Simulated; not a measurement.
System: CaO, space group Fm-3m (No. 225).

Structure:
```yaml
crystal:
  lattice:
    - [0.00000, 2.44900, 2.44900]
    - [2.44900, 0.00000, 2.44900]
    - [2.44900, 2.44900, 0.00000]
  atoms:
    - { symbol: Ca, position: [0.00000, 0.00000, 0.00000] }
    - { symbol: O, position: [0.50000, 0.50000, 0.50000] }
```

Calculation: deformation of a crystal at fixed volume, lengths along the axis scaled against those across it, fractional coordinates fixed, by plane-wave density functional theory with PAW datasets, free energies less that of the undisturbed cell, pressure positive in compression; scalar-relativistic. Level: PBE, no spin polarisation.

```
       setting                                             value
   wave cutoff                                            420 eV
        k mesh                                          10×10×10
   occupations                                          Gaussian
smearing width                                           0.05 eV
       k shift                            (0, 0, 0) (mesh steps)
         start                                          as given
          path                                          trigonal
axis direction  (0.5774, 0.5774, 0.5774) (Cartesian unit vector)
```

Describe the result: the energy change and pressure against relative axial ratio. The relative axial ratio takes the values 0.50, 0.60, 0.71, 0.85, 0.93, 1.00, 1.08, 1.20, 1.41, 1.70, 2.00.

The energy change is 569 meV/atom at relative axial ratio 0.50 and 3035 meV/atom at 2.00; the lowest computed point is at relative axial ratio 1.00 (0 meV/atom), in a single well. The pressure goes from −11.6 GPa at relative axial ratio 0.50 to 0.4 GPa at 2.00, not monotonically, and changes sign near 1.97.

| axial ratio relative to the start | energy change (meV/atom) | pressure (GPa) |
| --- | --- | --- |
| 0.50 | 569 | −11.6 |
| 0.60 | 498 | −10.0 |
| 0.71 | 321 | −7.1 |
| 0.85 | 98 | −4.7 |
| 0.93 | 22 | −4.1 |
| 1.00 | 0 | −4.0 |
| 1.08 | 29 | −4.1 |
| 1.20 | 182 | −4.7 |
| 1.41 | 734 | −5.5 |
| 1.70 | 1903 | −3.1 |
| 2.00 | 3035 | 0.4 |

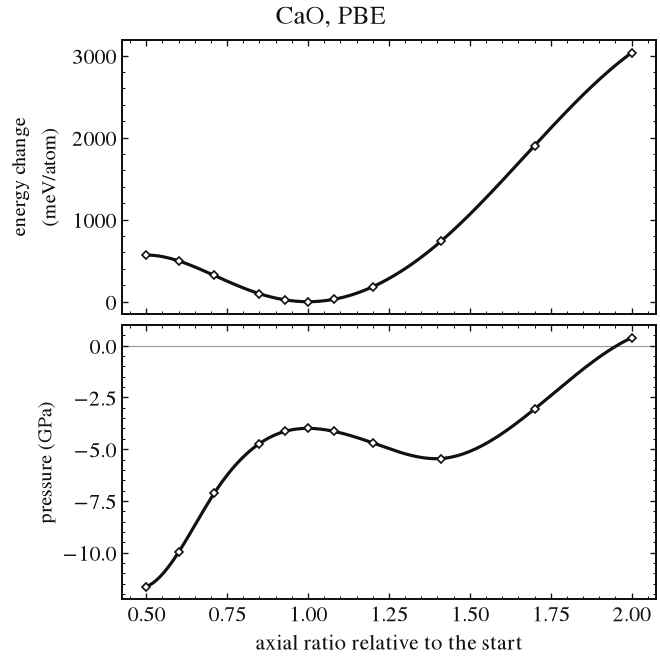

Caveats: gap closes along the scan on a mesh chosen for the insulator; no spin polarisation, a magnetic state may lie lower; reference crystal is not relaxed.

Time and hardware: 11 of the runs behind this (PBE single point; inputs of 2 atoms) took 0.92 to 3.5 s of wall time each (median 2.2 s), on one thread of Arm Neoverse V2. Launch command: `dft run input.yaml --threads 1 --pin off --max-ram 2560MiB --backend cpu --events-out ev --progress --plain --runs-dir out`. The hosts were shared, and the program was a development build.
